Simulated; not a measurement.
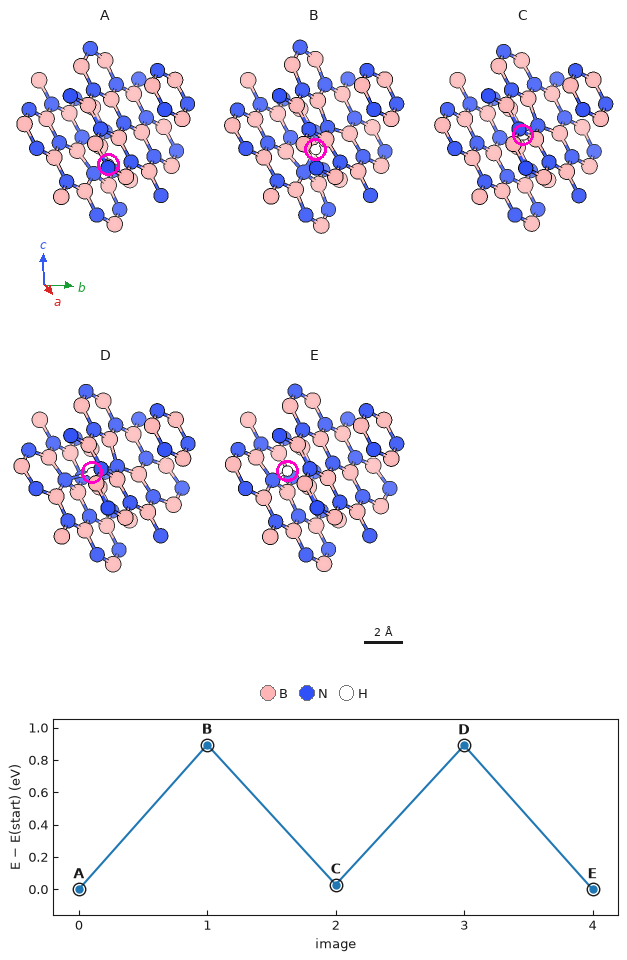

A search for the minimum-energy path of a defect cell of composition B₁₆HN₁₆ (cell charge +1) (33 atoms in the cell) by the nudged elastic band. Images are numbered from 0 (start) to 4 (end). Frames A to E are images 0, 1, 2, 3, 4. The picture is a ball-and-stick view of the atoms within 4.9 Å of the middle of the path, seen slightly off an axis. The moving atom is ringed, with any periodic copies. Bonds to atoms that aren't drawn are left out.

The calculation used DFT PBE+D3(BJ), scalar-relativistic, plane waves, PAW. Settings: plane-wave cutoff 420 eV; k-point mesh 2 × 2 × 2; Gaussian smearing 0.02 eV; 3 movable images; climbing image.

Describe the mechanism and the energy profile.

The barrier is about 0.89 eV in both directions, with image 1 at the top; the ends have the same energy. The profile has 2 maxima (images 1, 3) with a dip at image 2 (+0.03 eV), so the process runs in steps. The path has more than one stage, and so few images may leave a stage unresolved. The H atom travels furthest, 2.51 Å from end to end, along [0 −1 1], on a path that bends up to 0.95 Å away from the straight line. At the highest image its nearest neighbour (N) is 1.43 Å away, against 1.05 Å at the start, and the surrounding atoms stand up to 0.39 Å off the mean of their end positions. Breaking: H–N (1.05 → 2.85 Å). Forming: H–N (2.85 → 1.05 Å). The band converged in 13 iterations. The largest component of the band force went from 1.7 to 0.048 eV/Å. The climbing image converged on the top of the path. Its curvatures weren't checked.

Limits of the set-up: the periodic images lie only 6.7 Å apart, so the values are limited by the cell's size; the cell is charged, on a uniform background, and energies carry no finite-size correction.

Cost: 45 s on 4 threads of AMD EPYC 9R45 96-Core Processor (Zen 5) (shared host), peak memory 1.2 GiB.
